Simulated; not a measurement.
Geometry relaxation, with input and output: TiRh

System: TiRh (P4/mmm, 2 atoms in the cell).
Method: DFT r2SCAN, scalar-relativistic, plane waves, PAW, no spin polarisation.

The structure derives from an entry of the Crystallography Open Database. It belongs to a series of runs on one base structure; here: volume × 1.10, shape and atoms relaxed. Figures and captions count atoms from 1; the log counts them from 0 in places.

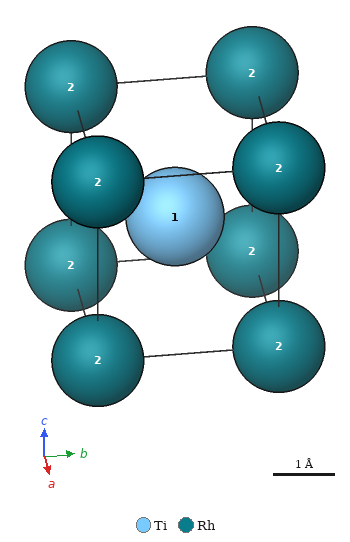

Fig. 1: The structure as given in the input (spheres-only view of the cell of the calculation, seen at an oblique angle; atoms are numbered from 1 in the order of the input). An atom can appear more than once, as a periodic image.

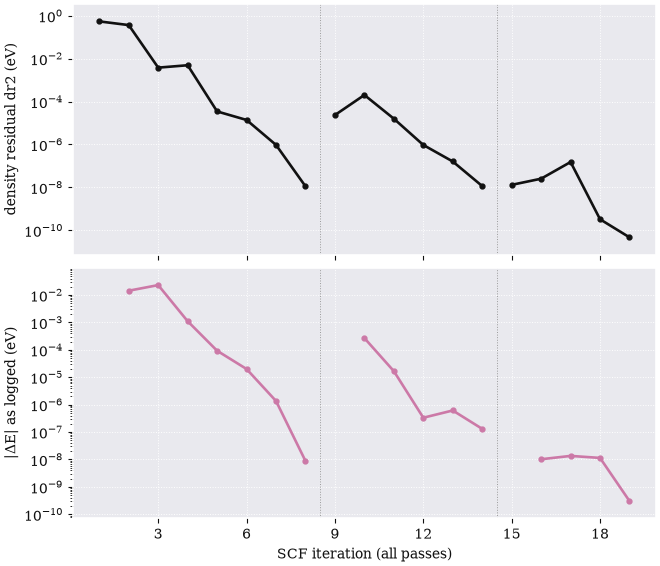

Fig. 2: Convergence of the self-consistent field: density residual dr2 and size of the energy change against the SCF iteration. The dotted lines part the SCF passes of the relaxation: geometry steps, rejected trials and re-solves on a re-selected basis. The passes take 8, 6 and 5 iterations.

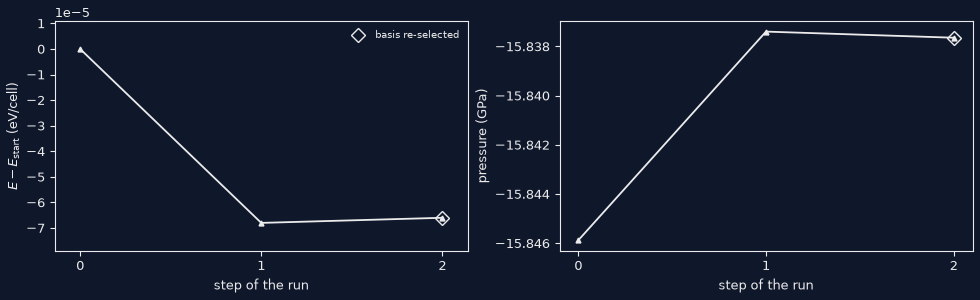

Fig. 3: Progress of the relaxation, step by step (the first geometry is step 0 here and step 1 in the log). The energy falls by 0.1 meV per cell of the calculation in 1 geometry step. All forces vanish by symmetry, so only the cell relaxes. The pressure goes from −15.85 to −15.84 GPa. The atoms keep their places relative to the cell (all moves are under 0.005 Å). The space group stays P4/mmm (No. 123). A last SCF at the same geometry on a re-selected plane-wave basis shifts the energy by +0.0 meV per cell of the calculation. (Atoms are counted from 1 in the order of the input.)

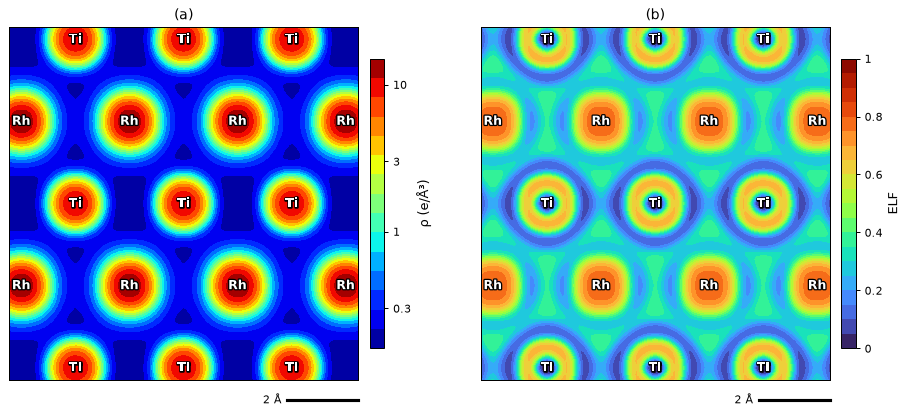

Fig. 4: (a) valence charge density (pseudo); (b) electron localisation function on the (011̄) plane of the conventional cell. Ti–Rh (2.77 Å): ρ at the midpoint is about 0.27 e/Å³; the ELF is about 0.30 at the midpoint; no shared electron pair. Ti–Ti (3.05 Å): ρ at the midpoint is about 0.16 e/Å³; the ELF is about 0.25 at the midpoint; no shared electron pair. Rh–Rh (3.05 Å): the density is about 0.25 e/Å³ at the midpoint; the ELF is about 0.35 at the midpoint; no localised pair between them. Away from the nuclei the density in this plane falls to 0.16 e/Å³ at its lowest. The strong features right at Ti and Rh lie inside the PAW spheres (semicore, d or f shells) and say nothing about bonding. The fields are those of the smooth PAW valence density.

The input and output of the run follow.

### Input file
```yaml
crystal:
  lattice:
    - [3.0441660223, 0.0, 0.0]
    - [0.0, 3.0441660223, 0.0]
    - [0.0, 0.0, 3.4934288151]
  atoms:
    - { symbol: Ti, position: [0.5, 0.5, 0.5] }
    - { symbol: Rh, position: [0.0, 0.0, 0.0] }
basis:
  ecutwfc: 500
kpoints:
  mp_grid: { grid: [14, 14, 12] }
hamiltonian:
  xc: r2scan
scf:
  occupations: { method: gaussian, width: 0.1 }
output:
  forces: true
  stress: true
  eigenvalues: true
  write_density: true
  write_potential: true
  elf: true
  volumetric_format: npy
relax:
  adjacent_minimum: "off"
  f_tol: 0.01
  max_steps: 30
  cell: { stress_tol: 0.1, fix: [volume] }
```

Launch command:
```bash
dft run input.yaml --threads 1 --pin off --max-ram 2560MiB --backend cpu --events-out ev --progress --plain --runs-dir out
```

### What the program printed
```
Engine: dft, aarch64-unknown-linux-gnu
Pseudopotentials: kind: paw
Pseudopotential: Ti, paw, valence charge 12, recommended cutoff 500 eV (meta_gga), Ti.paw
Pseudopotential: Rh, paw, valence charge 17, recommended cutoff 500 eV (meta_gga), Rh.paw
Functional definition: r2SCAN
  parameter k0 = 0.174
  parameter k1 = 0.065
  parameter a1 = 4.9479
  exchange = r2scan_x(k0 = k0, k1 = k1, a1 = a1)
  correlation = r2scan_c
Crystal: 2 atoms, lattice volume = 32.373 Å³
Basis set: ecut = 500 eV, 821 PW (Γ), exchange–correlation on 96×96×108 points (64 copies of the dense FFT grid, shifted against one another)
Bands: 19, of which v1, the nominal top of the filled ones, is band 15 counted from 1 (14 counted from 0)
Symmetry: 16 space group operations
Space group: P4/mmm (ITA 123), of the structure as read, at distance tolerance 3.2e-5 Å
k-points: 252 of 2352
Non-local potential: Ti, projectors of the file, l = 0: 3, l = 1: 2, l = 2: 3, l = 3: 1
Non-local potential: Rh, projectors of the file, l = 0: 3, l = 1: 2, l = 2: 2, l = 3: 1
PAW form: soft (Blöchl's): semilocal exchange-correlation on the pseudo side does not see the compensation charge
PAW frozen core: Ti, regenerated for the run's functional (the file was generated under x = pbe(κ = 0.804, μ = 0.2195149727645171), c = pbe(β = 0.06672455060314922))
PAW frozen core: Rh, regenerated for the run's functional (the file was generated under x = pbe(κ = 0.804, μ = 0.2195149727645171), c = pbe(β = 0.06672455060314922))
PAW one-centre angular grid: Ti, 590 points (default); XC on 160 Gauss nodes
PAW one-centre angular grid: Rh, 590 points (default); XC on 160 Gauss nodes
Initial density: superposition of atomic densities (neutral atoms: chi_scale 0, normalization atom), corrected by the library's trained network
Initial wavefunctions: pseudopotential atomic-orbital guess
Functional: x = r2scan, c = r2scan; τ floored in thin density (d = 2e-4 eV/Å³)
SCF iter   1: F=—  HF=-8921.119407 eV  |F-HF|=—  |Δ(HF+E_count)|=         —  Δρ=3.12e-2  dr2=5.47e-1  dr2_τ=2.82e-2  ethr=1.77e-3  ⟨swp⟩=4.2  Hψ=18694  notcnv=0
preconditioner: auto → none  [metal: Δε(μ)=0.001 eV  Ē_g=4.715 eV  σ=0.100 eV  W_gap=0.00  n_scr=6 (ndim 8)  ℏωp=23.5 eV  f_vac=0.000  D(μ)=2.90/eV (n_scr^D=28)  sad-step TF]
SCF iter   2: F=—  HF=-8921.105005 eV  |F-HF|=—  |Δ(HF+E_count)|=   1.44e-2  Δρ=2.91e-2  dr2=3.68e-1  dr2_τ=5.19e-2  ethr=1.77e-3  ⟨swp⟩=2.0  Hψ=7783  notcnv=0  defer=35
SCF iter   3: F=—  HF=-8921.081871 eV  |F-HF|=—  |Δ(HF+E_count)|=   2.31e-2  Δρ=3.53e-3  dr2=3.82e-3  dr2_τ=2.23e-4  ethr=1.27e-3  ⟨swp⟩=2.0  Hψ=5977  notcnv=0  defer=35
SCF iter   4: F=—  HF=-8921.082979 eV  |F-HF|=—  |Δ(HF+E_count)|=   1.11e-3  Δρ=3.78e-3  dr2=4.94e-3  dr2_τ=4.59e-4  ethr=1.32e-5  ⟨swp⟩=2.0  Hψ=6588  notcnv=0  defer=35
SCF iter   5: F=—  HF=-8921.083072 eV  |F-HF|=—  |Δ(HF+E_count)|=   9.28e-5  Δρ=4.52e-4  dr2=3.47e-5  dr2_τ=4.27e-6  ethr=1.32e-5  ⟨swp⟩=2.0  Hψ=6349  notcnv=0  defer=35
SCF iter   6: F=—  HF=-8921.083091 eV  |F-HF|=—  |Δ(HF+E_count)|=   2.00e-5  Δρ=1.78e-4  dr2=1.39e-5  dr2_τ=5.86e-7  ethr=1.20e-7  ⟨swp⟩=2.1  Hψ=6869  notcnv=0  defer=35
SCF iter   7: F=—  HF=-8921.083090 eV  |F-HF|=—  |Δ(HF+E_count)|=   1.36e-6  Δρ=4.66e-5  dr2=9.53e-7  dr2_τ=1.60e-8  ethr=4.79e-8  ⟨swp⟩=1.6  Hψ=4941  notcnv=0  defer=35
SCF iter   8: F=-8921.083090 eV  HF=-8921.083090 eV  |F-HF|=5.72e-9  |Δ(HF+E_count)|=   8.81e-9  Δρ=9.89e-6  dr2=1.12e-8  dr2_τ=1.47e-9  ethr=3.45e-10  ⟨swp⟩=6.8  Hψ=28023  notcnv=0
the search or the solves at the SCF's close seem to have found levels that the self-consistency loop had missed (the run counts 1). By its estimate they hold under 1e-12 electrons; where the run keeps them, the occupations were computed again with them
SCF 1 converged in 8 iterations: F = -8921.083090 eV  dr2 = 1.12e-8
  greatest PAW one-centre occupation: 1.000 electrons in one spin orbital (limit 2), on the Ti atom at site 0 (counted from 0), in its partial waves of l = 1
relax step   1: F+E_penalty+E_count = -8921.08309010 eV  Δ(F+E_penalty+E_count) = +0.000e0 eV  max|allowed force component| = 9.624e-29 eV/Å  Δτ_max = 0.0000 Å  P = -15.846 GPa  Ω = 32.373 Å³  fix = [volume]  reactions: volume -15.846 GPa  (8 SCF iters, dr2 threshold 1.00e-7 eV, accepted)
Initial density: handed on by an earlier stage of this run
Initial wavefunctions: those handed on with the density
iter 1 solved again at ethr=1.31e-7 eV; its pass at ethr=3.10e-3 eV (dr2=3.81e-5 eV) is discarded
SCF iter   1: F=—  HF=-8921.082904 eV  |F-HF|=—  |Δ(HF+E_count)|=         —  Δρ=3.08e-4  dr2=2.35e-5  dr2_τ=2.47e-4  ethr=1.31e-7  ⟨swp⟩=2.6  Hψ=24751  notcnv=0
preconditioner: auto → none  [metal: Δε(μ)=0.003 eV  Ē_g=4.457 eV  σ=0.100 eV  W_gap=0.02  n_scr=6 (ndim 8)  ℏωp=23.5 eV  f_vac=0.000  D(μ)=3.24/eV (n_scr^D=40)]
SCF iter   2: F=—  HF=-8921.083173 eV  |F-HF|=—  |Δ(HF+E_count)|=   2.69e-4  Δρ=6.14e-4  dr2=2.03e-4  dr2_τ=1.01e-5  ethr=8.12e-8  ⟨swp⟩=2.0  Hψ=8556  notcnv=0  recentre
SCF iter   3: F=—  HF=-8921.083156 eV  |F-HF|=—  |Δ(HF+E_count)|=   1.67e-5  Δρ=2.34e-4  dr2=1.59e-5  dr2_τ=9.74e-7  ethr=8.12e-8  ⟨swp⟩=2.0  Hψ=6533  notcnv=0
SCF iter   4: F=—  HF=-8921.083157 eV  |F-HF|=—  |Δ(HF+E_count)|=   3.34e-7  Δρ=9.27e-5  dr2=9.49e-7  dr2_τ=2.29e-7  ethr=5.49e-8  ⟨swp⟩=1.1  Hψ=4835  notcnv=0
SCF iter   5: F=—  HF=-8921.083157 eV  |F-HF|=—  |Δ(HF+E_count)|=   6.14e-7  Δρ=3.63e-5  dr2=1.61e-7  dr2_τ=1.33e-8  ethr=3.27e-9  ⟨swp⟩=2.0  Hψ=6518  notcnv=0
SCF iter   6: F=-8921.083158 eV  HF=-8921.083158 eV  |F-HF|=6.53e-9  |Δ(HF+E_count)|=   1.31e-7  Δρ=8.47e-6  dr2=1.15e-8  dr2_τ=1.33e-9  ethr=2.13e-10  ⟨swp⟩=7.1  Hψ=26178  notcnv=0
SCF 2 converged in 6 iterations: F = -8921.083158 eV  dr2 = 1.15e-8
relax step   2: F+E_penalty+E_count = -8921.08315755 eV  Δ(F+E_penalty+E_count) = -6.745e-5 eV  max|allowed force component| = 3.057e-30 eV/Å  Δτ_max = 0.0000 Å  P = -15.837 GPa  Ω = 32.373 Å³  energy of the carried Pulay correction = +1.145e-6 eV  fix = [volume]  reactions: volume -15.837 GPa  (6 SCF iters, dr2 threshold 6.18e-8 eV, accepted)
Initial wavefunctions: pseudopotential atomic-orbital guess (no wavefunctions were taken with the density)
iter 1 solved again at ethr=2.54e-9 eV; its pass at ethr=3.10e-3 eV (dr2=7.38e-7 eV) is discarded
SCF iter   1: F=—  HF=-8921.083156 eV  |F-HF|=—  |Δ(HF+E_count)|=         —  Δρ=9.68e-6  dr2=1.31e-8  dr2_τ=1.68e-8  ethr=2.54e-9  ⟨swp⟩=4.0  Hψ=35452  notcnv=0
preconditioner: auto → none  [metal: Δε(μ)=0.003 eV  Ē_g=4.456 eV  σ=0.100 eV  W_gap=0.02  n_scr=6 (ndim 8)  ℏωp=23.5 eV  f_vac=0.000  D(μ)=3.24/eV (n_scr^D=40)]
SCF iter   2: F=—  HF=-8921.083156 eV  |F-HF|=—  |Δ(HF+E_count)|=   1.02e-8  Δρ=8.19e-6  dr2=2.54e-8  dr2_τ=1.60e-9  ethr=4.53e-11  ⟨swp⟩=2.1  Hψ=7119  notcnv=0
SCF iter   3: F=—  HF=-8921.083156 eV  |F-HF|=—  |Δ(HF+E_count)|=   1.35e-8  Δρ=1.70e-5  dr2=1.52e-7  dr2_τ=7.54e-9  ethr=4.53e-11  ⟨swp⟩=2.6  Hψ=7823  notcnv=0  recentre
SCF iter   4: F=—  HF=-8921.083156 eV  |F-HF|=—  |Δ(HF+E_count)|=   1.14e-8  Δρ=1.86e-6  dr2=3.26e-10  dr2_τ=4.02e-11  ethr=4.53e-11  ⟨swp⟩=2.0  Hψ=6512  notcnv=0
SCF iter   5: F=-8921.083156 eV  HF=-8921.083156 eV  |F-HF|=1.46e-11  |Δ(HF+E_count)|=  3.04e-10  Δρ=6.95e-7  dr2=4.68e-11  dr2_τ=4.38e-12  ethr=1.00e-12  ⟨swp⟩=4.0  Hψ=23410  notcnv=0
SCF 3 converged in 5 iterations: F = -8921.083156 eV  dr2 = 4.68e-11
relax step   3: F+E_penalty+E_count = -8921.08315581 eV  Δ(F+E_penalty+E_count) = +1.739e-6 eV  max|allowed force component| = 1.735e-29 eV/Å  Δτ_max = 0.0000 Å  P = -15.838 GPa  Ω = 32.373 Å³  fix = [volume]  reactions: volume -15.838 GPa  stress off target by 6.13e-2 GPa on what of the cell is left free  SCF on the basis re-selected at this cell (its energy is not comparable with the rows above)  (5 SCF iters)
basis re-selected at this cell: Δ(F+E_penalty+E_count) = +1.739e-6 eV, ΔP = -0.000 GPa vs the last step (what re-selecting the basis moved, of the pressure what is left beyond the Pulay correction that the steps carried, after the strain that the cell walked since its last selection, with what the two solves' SCF thresholds leave and, on support functions, any second-order correction that the steps lacked; it is no measure of the basis error at this ecutwfc). This SCF's stress stands 6.13e-2 GPa from its target on what of the cell is left free (relax.cell.stress_tol is 1.00e-1 GPa) and its largest allowed force component is 1.74e-29 eV/Å (relax.f_tol is 1.00e-2 eV/Å): within both
SCF converged after 5 iterations
Free energy (F): -8921.083156 eV
Harris-Foulkes:  -8921.083156 eV  (|F-HF|=1.46e-11)
Internal energy: -8921.066941 eV  (E = F + TS)
E sigma→0 (E₀):  -8921.075048 eV
Entropy (-TS):   -0.016215 eV (-8.107 meV/atom)
Fermi energy:    16.719901 eV
--- Per-component energies (eV) ---
  E_band       = -336.098200
  E_kinetic    = 841.188946
  E_local      = -2612.081022  (includes V_loc(G=0)·N_el)
  E_nonlocal   = 360.956965
  E_hartree    = 971.284330
  E_xc         = -308.921163
  E_vxc        = -446.322893  (∫ρ·V_xc dr)
  E_paw        = -4659.833825  (= ΣΔE_a)
  E_vpaw       = -453.148556  (= ΣTr[D̂ρ^β])
  E_aug_tail   = 0.000760  (compensation charges beyond the density's cutoff)
  E_vtau       = 30.738999  (kinetic-family band-sum trace: ∫τ·v_τ [+ j·A + Jᵃ·Aᵃ] dr)
  E_ewald      = -3513.038515
  E_core_change = -0.623417  (= ΣΔE_core)
  E_smearing   = -0.016215  (= −TS)
  E_closure    = 0.000000  (closes the sum)
  Σ components = -8921.083156   (vs F -8921.083156, Δ=0.00e0)
--- Forces (eV/Å), atoms counted from 1 ---
  atom   1  Ti     0.00000000    -0.00000000     0.00000000
  atom   2  Rh     0.00000000    -0.00000000     0.00000000
  max |Σ_I F_I| component: 3.47e-29 eV/Å
--- Stress (GPa, compression-positive) ---
      -15.806998       0.000000       0.000000
        0.000000     -15.806998       0.000000
        0.000000       0.000000     -15.898939
  P = ⅓ Tr σ = -15.8376 GPa (-158.376 kbar)
--- Band table (eV; the first three rows and the last of 252) ---
  k-point 0: bands = ["-64.2540", "-43.3731", "-31.3055", "-31.2893", "-31.2893", "-18.4911", "-18.4034", "-18.4034", "9.2504", "11.8420", "12.0049", "14.3766", "14.3766", "15.0656", "17.0062", "17.9565", "19.0768", "19.1338", "19.1338"]
  k-point 1: bands = ["-64.2539", "-43.3729", "-31.3068", "-31.2892", "-31.2892", "-18.4961", "-18.4035", "-18.4035", "9.3610", "11.8988", "12.0479", "14.3846", "14.3846", "15.0847", "16.9260", "17.9289", "19.0047", "19.0047", "19.0464"]
  k-point 2: bands = ["-64.2537", "-43.3726", "-31.3102", "-31.2886", "-31.2886", "-18.5097", "-18.4038", "-18.4038", "9.6841", "12.0578", "12.1720", "14.4088", "14.4088", "15.1380", "16.7017", "17.8255", "18.6763", "18.6763", "18.9620"]
  k-point 251: bands = ["-64.2368", "-43.3230", "-31.3898", "-31.3898", "-31.3058", "-18.6090", "-18.6090", "-18.5132", "12.5227", "12.9560", "12.9560", "14.7759", "15.2691", "15.2691", "15.6942", "16.3957", "18.8758", "19.4260", "25.0610"]
--- Relaxed structure (2 steps of the walk, 2 accepted, 1 SCFs on fresh bases) ---
  F+E_penalty+E_count = -8921.08315581 eV   max|allowed force component| = 1.735e-29 eV/Å   (the final SCF, on the basis selected at the relaxed cell)
  cell:  # Å, volume = 32.3734 Å³
    - [3.047243857768576, 0.0, 0.0]
    - [0.0, 3.047243857768576, 0.0]
    - [0.0, 0.0, 3.4863753795727717]
  atoms:
    - { symbol: Ti, position: [0.5, 0.5, 0.5] }
    - { symbol: Rh, position: [2.5701917509616326e-35, -1.9770705776627945e-36, 0.0] }
```

### Trajectory as extended XYZ (Å, eV, eV/Å), 3 frames, from step=1 to step=3
```
2
Lattice="3.0442 0.0000 0.0000 0.0000 3.0442 0.0000 0.0000 0.0000 3.4934" Properties=species:S:1:pos:R:3:forces:R:3 step=1 energy=-8921.08309 pressure_GPa=-15.85
Ti    1.5221    1.5221    1.7467    0.0000   0.0000   0.0000
Rh    0.0000    0.0000    0.0000    0.0000   0.0000   0.0000
2
Lattice="3.0472 0.0000 0.0000 0.0000 3.0472 0.0000 0.0000 0.0000 3.4864" Properties=species:S:1:pos:R:3:forces:R:3 step=2 energy=-8921.08316 pressure_GPa=-15.84
Ti    1.5236    1.5236    1.7432    0.0000   0.0000   0.0000
Rh    0.0000    0.0000    0.0000    0.0000   0.0000   0.0000
2
Lattice="3.0472 0.0000 0.0000 0.0000 3.0472 0.0000 0.0000 0.0000 3.4864" Properties=species:S:1:pos:R:3:forces:R:3 step=3 energy=-8921.08316 pressure_GPa=-15.84
Ti    1.5236    1.5236    1.7432    0.0000   0.0000   0.0000
Rh    0.0000    0.0000    0.0000    0.0000   0.0000   0.0000
```

### Summary

| quantity | value |
| --- | --- |
| outcome | converged |
| space group (tolerance 0.01 Å) | P4/mmm (123) |
| electrons treated | 29 |
| free energy | −8921.0832 eV |
| Fermi energy | 16.720 eV |
| gap on the k-point mesh | none (metallic) |
| pressure | −15.84 GPa |
| final volume | 32.37 Å³ |
| largest force (length of the vector) at the end | under 0.001 eV/Å |
| final cell | a = 3.047 Å, b = 3.047 Å, c = 3.486 Å, α = 90.00°, β = 90.00°, γ = 90.00° |
| hardware | 1 thread of Arm Neoverse V2, 24 GiB of memory available, shared host |
| wall time | 49 s |
| peak memory | 0.53 GiB |

### Notes

The cell is under a tension of 15.8 GPa at this level, so it is not at its volume of zero pressure.
